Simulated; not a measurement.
```
Cs Eu Cl
1.0
    -5.55093    5.55093    5.54176
     5.55093   -5.55093    5.54176
     5.55093    5.55093   -5.54176
Cs Eu Cl
4 4 12
Direct
  0.00067 0.00067 0.00000
  0.50067 0.50067 0.00000
  0.50067 0.00067 0.50000
  0.00067 0.50067 0.50000
  0.49907 0.49907 0.50000
  0.99907 0.99907 0.50000
  0.99907 0.49907 0.00000
  0.49907 0.99907 0.00000
  0.74885 0.74885 0.50000
  0.24885 0.24885 0.50000
  0.24885 0.74885 0.00000
  0.74885 0.24885 0.00000
  0.49721 0.24721 0.25000
  0.99721 0.74721 0.25000
  0.99721 0.24721 0.75000
  0.49721 0.74721 0.75000
  0.24721 0.49721 0.25000
  0.74721 0.99721 0.25000
  0.74721 0.49721 0.75000
  0.24721 0.99721 0.75000
```

Space group P4mm; no Hubbard U on the f states and no spin–orbit coupling; spin-polarised.

Theory: DFT PBEsol, scalar-relativistic, plane waves, PAW.

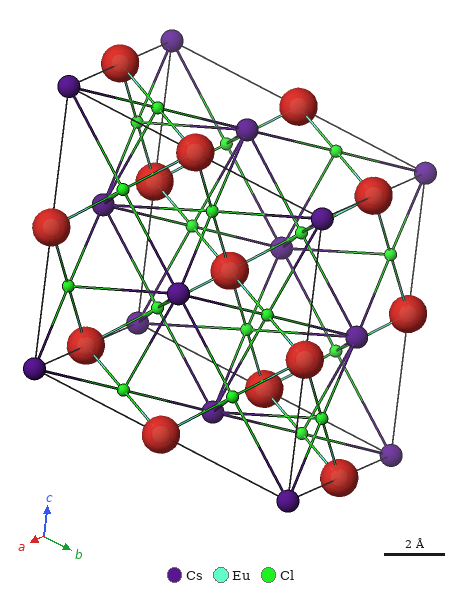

CsEuCl3. Isosurfaces of the spin density at +1.5 (red) and −1.5 e/Å³ (blue), seen slightly off an axis. Sticks mark near contacts.

> Which atoms carry the moments, and with what signs?

The largest spin moments sit on Eu: +6.8 μB (×4) in one cell of 20 atoms: parallel moments (a ferromagnetic arrangement) in this solution. The cell of the calculation (20 atoms) carries 28.0 μB of net spin moment. Only one sign reaches the isovalue.

The PBEsol single point behind this (20 atoms in its input) needed 32 s on 8 threads of Arm Neoverse V1, with a peak memory of 2.7 GiB. Command: `dft run input.yaml --threads 8 --pin off --max-ram 14336MiB --backend cpu --events-out ev --progress --plain --runs-dir out`. The host was shared with other jobs. The program was a development build.
